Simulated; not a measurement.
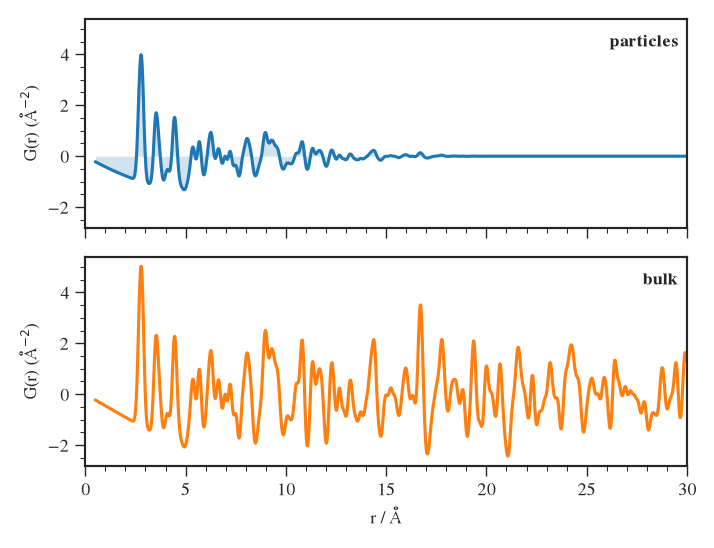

The curve is a calculated X-ray PDF: distances of the static structure, each pair weighted by the product of the atomic numbers (X-ray weights at Q = 0), broadened by Gaussians with σ = 0.10 Å, for spherical particles of Te2W with the bulk structure: the bulk G(r) is multiplied by the envelope of a sphere of diameter D, 1 − 3r/2D + r³/2D³, with no surface relaxation. The number density is 0.0359 atoms per Å³. Structure used: the geometry relaxed with DFT, PAW plane waves, r2scan.

### Estimate the particle diameter.

About 20 Å (2.0 nm): the signal is half of the bulk amplitude at r ≈ 6.9 Å and vanishes at r = D, fading from view somewhat earlier.

### Roughly how many atoms does one particle hold?

About 150 (number density 0.0359 Å⁻³ times πD³/6).

Cost: the run behind this (12 atoms in its input) took 21 min of wall time on 2 threads of Arm Neoverse V1. The host was shared, and the program was a development build.
